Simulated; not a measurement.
EuCd$_{2}$Sb$_{2}$: single-point calculation (part 1 of 2)

The run: single-point calculation of EuCd$_{2}$Sb$_{2}$ (P-3m1, 10 atoms in the cell). Method and program: DFT PBE, scalar-relativistic, plane waves, PAW, spin-polarised.

The structure derives from a Materials Project entry. Figures and captions count atoms from 1; the log counts them from 0 in places.

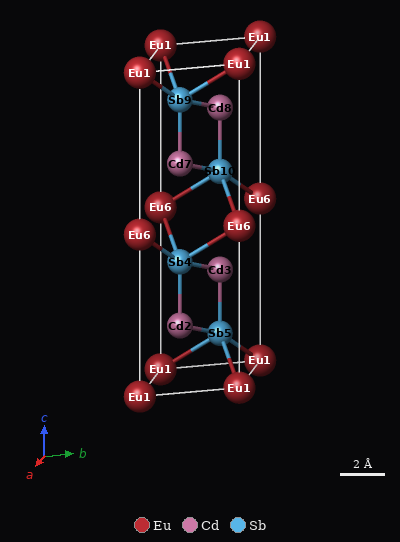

Fig. 1: The structure (ball-and-stick view of the cell of the calculation, seen slightly off an axis; atoms are numbered from 1 in the order of the input).

## Results in brief

| quantity | value |
| --- | --- |
| outcome | converged |
| space group (tolerance 0.01 Å) | P-3m1 (164) |
| electrons treated | 174 |
| free energy | −76493.8100 eV |
| Fermi energy | 10.537 eV |
| gap on the k-point mesh | none (metallic) |
| net moment of the cell | 0.00 μB |
| integrated absolute moment | 14.27 μB |
| pressure | 0.02 GPa |
| largest force (length of the vector) | 0.014 eV/Å |
| hardware | 4 threads of Intel Xeon (Granite Rapids), 192 GiB of memory available, shared host |
| wall time | 12 s (CPU time 46 s) |
| peak memory | 1.5 GiB |

## The input
```yaml
crystal:
  lattice:
    - [4.7834935741, 0.0, 0.0]
    - [-2.3917467871, 4.142626954, 0.0]
    - [0.0, 0.0, 15.3062506847]
  atoms:
    - { symbol: Eu, position: [0.0, 0.0, 0.0], spin: 7.0 }
    - { symbol: Cd, position: [0.6666666667, 0.3333333333, 0.1821259976] }
    - { symbol: Cd, position: [0.3333333333, 0.6666666667, 0.3178740024] }
    - { symbol: Sb, position: [0.6666666667, 0.3333333333, 0.3788603789] }
    - { symbol: Sb, position: [0.3333333333, 0.6666666667, 0.1211396211] }
    - { symbol: Eu, position: [0.0, 0.0, 0.5], spin: -7.0 }
    - { symbol: Cd, position: [0.6666666667, 0.3333333333, 0.6821259976] }
    - { symbol: Cd, position: [0.3333333333, 0.6666666667, 0.8178740024] }
    - { symbol: Sb, position: [0.6666666667, 0.3333333333, 0.8788603789] }
    - { symbol: Sb, position: [0.3333333333, 0.6666666667, 0.6211396211] }
basis:
  ecutwfc: 420
  ecutrho_ratio: 4
kpoints:
  mp_grid: { grid: [8, 8, 2] }
hamiltonian:
  xc: pbe
scf:
  occupations: { method: gaussian, width: 0.05 }
  lower_state_search: "off"
output:
  forces: true
  stress: true
  eigenvalues: true
  populations: true
magnetization:
  spin_polarized: true
```

Run as:
```bash
dft run input.yaml --threads 4 --pin off --max-ram 10240MiB --backend cpu --events-out ev --progress --plain --runs-dir out
```

## Output
```
Eu: projections on atomic orbitals take those of the free atom [Kr 4d10] 4f7 5s2 5p6 5d0 6s2, of charge +0.00 (hamiltonian.pseudopotentials.projection_atoms); the dataset's partial waves leave at most 1.0e-3 of an orbital's norm unspanned inside its sphere
Engine: dft, x86_64-unknown-linux-gnu
Pseudopotentials: kind: paw
Pseudopotential: Eu, paw, valence charge 17, recommended cutoff 420 eV (normal), Eu.paw
Pseudopotential: Cd, paw, valence charge 20, recommended cutoff 420 eV (normal), Cd.paw
Pseudopotential: Sb, paw, valence charge 15, recommended cutoff 420 eV (normal), Sb.paw
Functional definition: PBE
  parameter kappa = 0.804
  parameter beta = 0.06672455060314922
  exchange = pbe_x(kappa = kappa, mu = beta*pi^2/3)
  correlation = pbe_c(beta = beta)
Crystal: 10 atoms, lattice volume = 303.312 Å³
Basis set: ecut = 420 eV, 5865 PW (Γ), exchange–correlation on 64×64×216 points (8 copies of the dense FFT grid, shifted against one another)
Bands: 113, of which v1, the nominal top of the filled ones, is band 87 counted from 1 (86 counted from 0)
Symmetry: 12 space group operations
Space group: P-3m1 (ITA 164), of the structure as read, at distance tolerance 6.7e-5 Å
Magnetic group: BNS 164.90 (UNI 1320), of the structure as read, at distance tolerance 6.7e-5 Å
k-points: 20 of 128
Non-local potential: Eu, projectors of the file, l = 0: 3, l = 1: 2, l = 2: 2, l = 3: 3
Non-local potential: Cd, projectors of the file, l = 0: 3, l = 1: 2, l = 2: 2, l = 3: 1
Non-local potential: Sb, projectors of the file, l = 0: 2, l = 1: 2, l = 2: 2, l = 3: 2
PAW form: soft (Blöchl's): semilocal exchange-correlation on the pseudo side does not see the compensation charge
PAW one-centre angular grid: Eu, 590 points (default); XC on 64 Gauss nodes
PAW one-centre angular grid: Cd, 590 points (default); XC on 64 Gauss nodes
PAW one-centre angular grid: Sb, 590 points (default); XC on 64 Gauss nodes
Initial density: superposition of atomic densities (chi_scale 0.1, normalization cell)
Starting moments: Σ|m| = 14 μB on 2 of 10 sites
Starting magnetic order: antiferromagnet; a translation exchanges its spin sublattices: spin-degenerate at every k-point
Initial wavefunctions: pseudopotential atomic-orbital guess
Functional: x = pbe(κ = 0.804, μ = 0.2195149727645171), c = pbe(β = 0.06672455060314922)
SCF iter   1: F=—  HF=-76492.346246 eV  |F-HF|=—  |Δ(HF+E_count)|=         —  Δρ=1.46e-1 (↑1.46e-1 ↓1.46e-1)  dr2=1.85e1  dr2_m=5.70e1  M=0.000 μB ∫|m|=14.968 μB  β_m=1.00  ethr=3.10e-3  ⟨swp⟩=6.0  Hψ=7915  notcnv=0  defer=6
preconditioner: auto → Resta (q_TF=auto, 2.487 Å⁻¹)  ε∞=6.7  [insulator: Δε(μ)=0.286 eV  Ē_g=8.542 eV  σ=0.050 eV  W_gap=1.00  n_scr=66 (ndim 8)  ℏωp=20.5 eV  f_vac=0.036  D(μ)=0.00/eV (n_scr^D=0)  ε∞_Penn≈6.7]
spin=Collinear: Resta preconditioning applied to the charge; magnetization (m = ρ↑ − ρ↓) channel mixes plain (no charge-response kernel on spin).
SCF iter   2: F=—  HF=-76478.208766 eV  |F-HF|=—  |Δ(HF+E_count)|=    1.41e1  Δρ=2.59e-2 (↑2.59e-2 ↓2.59e-2)  dr2=4.13e0  dr2_m=1.48e0  M=0.000 μB ∫|m|=14.598 μB  β_m=1.00  ethr=3.10e-3  ⟨swp⟩=3.0  Hψ=5659  notcnv=0  defer=399
SCF iter   3: F=—  HF=-76483.764117 eV  |F-HF|=—  |Δ(HF+E_count)|=    5.56e0  Δρ=6.32e-3 (↑6.32e-3 ↓6.32e-3)  dr2=8.07e-1  dr2_m=1.16e-2  M=0.000 μB ∫|m|=14.376 μB  β_m=1.00  ethr=2.37e-3  ⟨swp⟩=2.7  Hψ=4154  notcnv=0  defer=398
SCF iter   4: F=—  HF=-76487.812069 eV  |F-HF|=—  |Δ(HF+E_count)|=    4.05e0  Δρ=3.86e-3 (↑3.86e-3 ↓3.86e-3)  dr2=1.25e-1  dr2_m=1.97e-2  M=0.000 μB ∫|m|=14.263 μB  β_m=0.30  ethr=4.64e-4  ⟨swp⟩=3.0  Hψ=4239  notcnv=0  defer=400
SCF iter   5: F=—  HF=-76491.127163 eV  |F-HF|=—  |Δ(HF+E_count)|=    3.32e0  Δρ=3.78e-3 (↑3.78e-3 ↓3.78e-3)  dr2=1.35e-1  dr2_m=5.26e-3  M=0.000 μB ∫|m|=14.340 μB  β_m=1.00  ethr=7.16e-5  ⟨swp⟩=2.5  Hψ=3420  notcnv=0  defer=400
SCF iter   6: F=—  HF=-76492.606131 eV  |F-HF|=—  |Δ(HF+E_count)|=    1.48e0  Δρ=1.45e-2 (↑1.45e-2 ↓1.45e-2)  dr2=1.31e0  dr2_m=3.15e-1  M=0.000 μB ∫|m|=13.961 μB  β_m=0.30  ethr=7.16e-5  ⟨swp⟩=2.3  Hψ=4155  notcnv=0  defer=404
SCF iter   7: F=—  HF=-76493.175987 eV  |F-HF|=—  |Δ(HF+E_count)|=   5.70e-1  Δρ=1.90e-3 (↑1.90e-3 ↓1.90e-3)  dr2=1.31e-2  dr2_m=6.31e-3  M=0.000 μB ∫|m|=14.278 μB  β_m=1.00  ethr=7.16e-5  ⟨swp⟩=3.0  Hψ=3436  notcnv=0  defer=404
SCF iter   8: F=—  HF=-76493.485034 eV  |F-HF|=—  |Δ(HF+E_count)|=   3.09e-1  Δρ=1.82e-3 (↑1.82e-3 ↓1.82e-3)  dr2=1.53e-2  dr2_m=5.77e-3  M=0.000 μB ∫|m|=14.231 μB  β_m=0.30  ethr=7.53e-6  ⟨swp⟩=2.0  Hψ=4141  notcnv=0  defer=402
SCF iter   9: F=—  HF=-76493.658105 eV  |F-HF|=—  |Δ(HF+E_count)|=   1.73e-1  Δρ=2.31e-3 (↑2.31e-3 ↓2.31e-3)  dr2=4.55e-2  dr2_m=4.89e-3  M=0.000 μB ∫|m|=14.304 μB  β_m=1.00  ethr=7.53e-6  ⟨swp⟩=2.4  Hψ=3413  notcnv=0  defer=402
SCF iter  10: F=—  HF=-76493.748550 eV  |F-HF|=—  |Δ(HF+E_count)|=   9.04e-2  Δρ=1.91e-3 (↑1.91e-3 ↓1.91e-3)  dr2=3.05e-2  dr2_m=3.68e-3  M=0.000 μB ∫|m|=14.292 μB  β_m=1.00  ethr=7.53e-6  ⟨swp⟩=2.0  Hψ=3160  notcnv=0  defer=402
SCF iter  11: F=—  HF=-76493.782150 eV  |F-HF|=—  |Δ(HF+E_count)|=   3.36e-2  Δρ=6.64e-4 (↑6.64e-4 ↓6.64e-4)  dr2=4.03e-3  dr2_m=3.98e-4  M=0.000 μB ∫|m|=14.269 μB  β_m=1.00  ethr=7.53e-6  ⟨swp⟩=2.1  Hψ=3384  notcnv=0  defer=402
SCF iter  12: F=—  HF=-76493.797152 eV  |F-HF|=—  |Δ(HF+E_count)|=   1.50e-2  Δρ=1.79e-4 (↑1.79e-4 ↓1.79e-4)  dr2=3.16e-4  dr2_m=3.24e-5  M=0.000 μB ∫|m|=14.261 μB  β_m=0.30  ethr=2.32e-6  ⟨swp⟩=2.0  Hψ=3364  notcnv=0  defer=402
Mixer restart at iter 12: flushing history
spin-set hold released at iteration 12 (site moments contracting): the magnetisation degrees of freedom join the quasi-Newton model from the next iteration; the mixer history was flushed
SCF iter  13: F=—  HF=-76493.803355 eV  |F-HF|=—  |Δ(HF+E_count)|=   6.20e-3  Δρ=1.52e-4 (↑1.52e-4 ↓1.52e-4)  dr2=2.75e-5  dr2_m=6.04e-5  M=0.000 μB ∫|m|=14.259 μB  β_m=0.57  ethr=1.81e-7  ⟨swp⟩=2.5  Hψ=3495  notcnv=0  defer=402
SCF iter  14: F=—  HF=-76493.810125 eV  |F-HF|=—  |Δ(HF+E_count)|=   6.77e-3  Δρ=4.66e-4 (↑4.66e-4 ↓4.66e-4)  dr2=1.72e-3  dr2_m=2.28e-4  M=0.000 μB ∫|m|=14.269 μB  β_m=0.43  ethr=1.58e-8  ⟨swp⟩=3.7  Hψ=4929  notcnv=0  defer=402
SCF iter  15: F=—  HF=-76493.809969 eV  |F-HF|=—  |Δ(HF+E_count)|=   1.56e-4  Δρ=1.70e-4 (↑1.70e-4 ↓1.70e-4)  dr2=7.88e-5  dr2_m=6.20e-5  M=0.000 μB ∫|m|=14.257 μB  β_m=0.68  ethr=1.58e-8  ⟨swp⟩=3.0  Hψ=3468  notcnv=0  defer=402
SCF iter  16: F=—  HF=-76493.809987 eV  |F-HF|=—  |Δ(HF+E_count)|=   1.75e-5  Δρ=9.43e-5 (↑9.43e-5 ↓9.43e-5)  dr2=3.97e-5  dr2_m=1.55e-5  M=0.000 μB ∫|m|=14.258 μB  β_m=0.84  ethr=1.58e-8  ⟨swp⟩=2.0  Hψ=3040  notcnv=0  defer=402
SCF iter  17: F=—  HF=-76493.809985 eV  |F-HF|=—  |Δ(HF+E_count)|=   2.34e-6  Δρ=4.95e-6 (↑4.95e-6 ↓4.95e-6)  dr2=4.68e-7  dr2_m=1.96e-8  M=0.000 μB ∫|m|=14.260 μB  β_m=0.92  ethr=1.58e-8  ⟨swp⟩=2.0  Hψ=3274  notcnv=0  defer=402
SCF iter  18: F=-76493.809985 eV  HF=-76493.809985 eV  |F-HF|=1.10e-7  |Δ(HF+E_count)|=   4.79e-7  Δρ=1.60e-6 (↑1.60e-6 ↓1.60e-6)  dr2=8.66e-8  dr2_m=6.11e-11  M=0.000 μB ∫|m|=14.260 μB  ethr=5.75e-11  ⟨swp⟩=12.6  Hψ=14231  notcnv=0
SCF 1 converged in 18 iterations: F = -76493.809985 eV  dr2 = 8.66e-8
  greatest PAW one-centre occupation: 1.000 electrons in one spin orbital (limit 2), on the Cd atom at site 7 (counted from 0), in its partial waves of l = 0
```

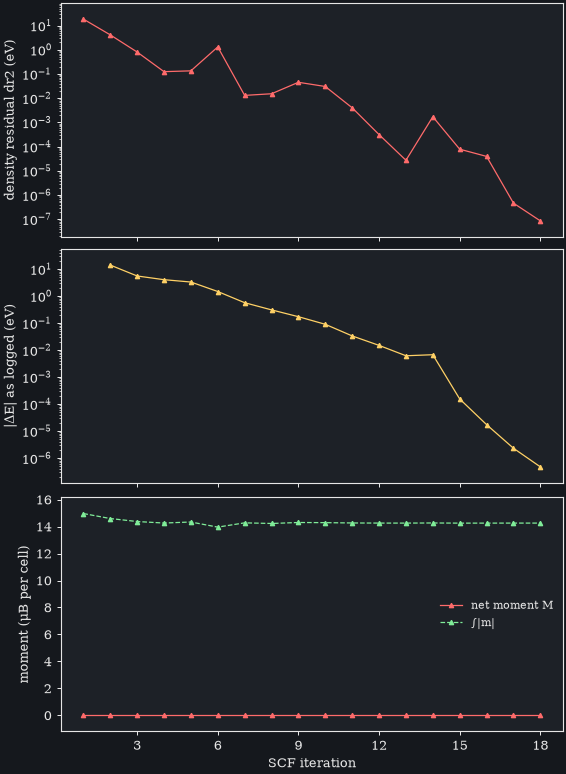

Fig. 2: Convergence of the self-consistent field: density residual dr2, size of the energy change and magnetic moment against the SCF iteration. The residual falls unevenly and jumps up by a factor of two or more 3 times on the way down. The net moment stays at 0.0 μB per cell.

```
SCF converged after 18 iterations
Magnetization: 0.0000 μB (87.0000 up, 87.0000 down)
Absolute magnetization: 14.2672 μB (∫|ρ↑−ρ↓|, with the PAW one-centre terms)
Spin contamination: 7.0015 ħ² per cell (⟨S²⟩ above its minimum at these occupations)
Per-site moments (μB) at R_I (Å): [(6.861706149964621, 1.3721627238679344), (-0.005137182413674229, 1.2025377315284056), (0.005137182413674253, 1.2025377315284056), (0.013644828182569672, 1.2025377315284056), (-0.013644828182572403, 1.2025377315284056), (-6.861706149964621, 1.3721627238679344), (0.00513718241367467, 1.2025377315284056), (-0.005137182413674178, 1.2025377315284056), (-0.013644828182569757, 1.2025377315284056), (0.013644828182572413, 1.2025377315284056)]
Free energy (F): -76493.809985 eV
Harris-Foulkes:  -76493.809985 eV  (|F-HF|=1.10e-7)
Internal energy: -76493.808376 eV  (E = F + TS)
E sigma→0 (E₀):  -76493.809180 eV
Entropy (-TS):   -0.001609 eV (-0.161 meV/atom)
Fermi energy:    10.537411 eV
--- Per-component energies (eV) ---
  E_band       = -2586.267077
  E_kinetic    = 3550.087869
  E_local      = -25433.657614  (includes V_loc(G=0)·N_el)
  E_nonlocal   = 2534.695995
  E_hartree    = 11516.590726
  E_xc         = -1615.666826
  E_vxc        = -1678.247854  (∫ρ·V_xc dr)
  E_paw        = -47415.913703  (= ΣΔE_a)
  E_vpaw       = -4592.312692  (= ΣTr[D̂ρ^β])
  E_aug_tail   = 0.000047  (compensation charges beyond the density's cutoff)
  E_ewald      = -19629.944870
  E_smearing   = -0.001609  (= −TS)
  E_closure    = -0.000000  (closes the sum)
  Σ components = -76493.809985   (vs F -76493.809985, Δ=0.00e0)
--- Forces (eV/Å), atoms counted from 1 ---
  atom   1  Eu     0.00000000    -0.00000000     0.00000000
  atom   2  Cd     0.00000000     0.00000000     0.00405142
  atom   3  Cd    -0.00000000    -0.00000000    -0.00405142
  atom   4  Sb     0.00000000     0.00000000    -0.01406598
  atom   5  Sb     0.00000000    -0.00000000     0.01406598
  atom   6  Eu    -0.00000000     0.00000000     0.00000000
  atom   7  Cd     0.00000000     0.00000000     0.00405142
  atom   8  Cd    -0.00000000    -0.00000000    -0.00405142
  atom   9  Sb     0.00000000     0.00000000    -0.01406598
  atom  10  Sb     0.00000000    -0.00000000     0.01406598
  max |Σ_I F_I| component: 1.85e-17 eV/Å
--- Stress (GPa, compression-positive) ---
        0.059976      -0.000000      -0.000000
       -0.000000       0.059976       0.000000
       -0.000000       0.000000      -0.065169
  P = ⅓ Tr σ = 0.0183 GPa (0.183 kbar)
--- Band table (eV; the first three rows and the last of 40) ---
```
